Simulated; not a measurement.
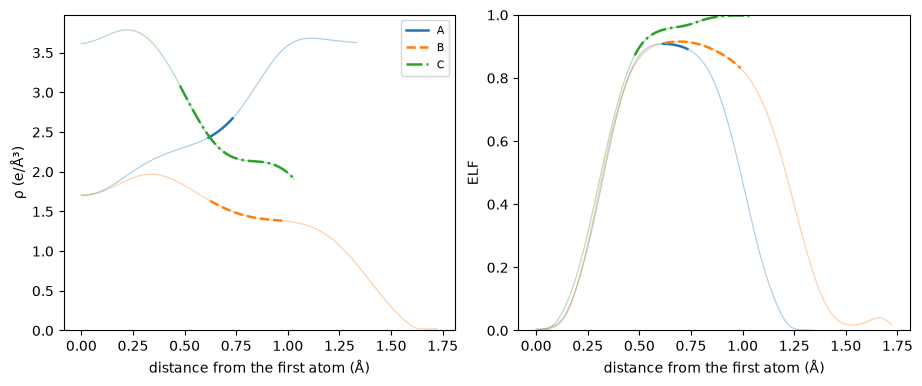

Figure 1: H₄CSN₂. Valence electron density and electron localisation function along straight lines between neighbouring atoms. Thin, pale parts lie inside the atomic spheres.

Space group Pnma.

Theory: DFT PBEsol, scalar-relativistic, plane waves, PAW.

Core electrons are frozen (PAW), and the valence fields are smoothed inside the atomic spheres.

```
H C S N
1.0
     8.11314    0.00000    0.00000
     0.00000    8.42096    0.00000
     0.00000    0.00000    6.49873
H C S N
16 4 4 8
Direct
  0.23880 0.38168 0.67188
  0.26120 0.61832 0.17188
  0.73880 0.11832 0.82812
  0.76120 0.88168 0.32812
  0.76120 0.61832 0.32812
  0.73880 0.38168 0.82812
  0.26120 0.88168 0.17188
  0.23880 0.11832 0.67188
  0.10620 0.49337 0.83815
  0.39380 0.50663 0.33815
  0.60620 0.00663 0.66185
  0.89380 0.99337 0.16185
  0.89380 0.50663 0.16185
  0.60620 0.49337 0.66185
  0.39380 0.99337 0.33815
  0.10620 0.00663 0.83815
  0.08723 0.25000 0.85519
  0.41277 0.75000 0.35519
  0.58723 0.25000 0.64481
  0.91277 0.75000 0.14481
  0.93663 0.25000 0.04201
  0.56337 0.75000 0.54201
  0.43663 0.25000 0.45799
  0.06337 0.75000 0.95799
  0.14642 0.38583 0.78092
  0.35358 0.61417 0.28092
  0.64642 0.11417 0.71908
  0.85358 0.88583 0.21908
  0.85358 0.61417 0.21908
  0.64642 0.38583 0.71908
  0.35358 0.88583 0.28092
  0.14642 0.11417 0.78092
```

Which curve belongs to which contact (C–N, C–S and N–H)? The first atom named is at distance zero.

Curve A: C–N (1.33 Å): ρ at the midpoint is about 2.5 e/Å³; the ELF peaks at about 0.90 between the atoms; localised, covalent bonding. Curve B: C–S (1.72 Å): ρ at the midpoint is about 1.4 e/Å³; the ELF peaks at about 0.90 between the atoms: localised, covalent bonding. Curve C: N–H (1.03 Å): ρ at the midpoint is about 2.9 e/Å³; the ELF climbs to about 1 towards the hydrogen, as it does in any bond to H (a covalent bond by its length).

The PBEsol single point behind this (32 atoms in its input) took 63 s of wall time on 8 threads of Intel Xeon Platinum 8259CL (Skylake/Cascade Lake), with a peak memory of 4.7 GiB. Launch command: `dft run input.yaml --threads 8 --pin off --max-ram 22528MiB --backend cpu --events-out ev --progress --plain --runs-dir out`. The host was shared, so the time is rough. The program was a development build.
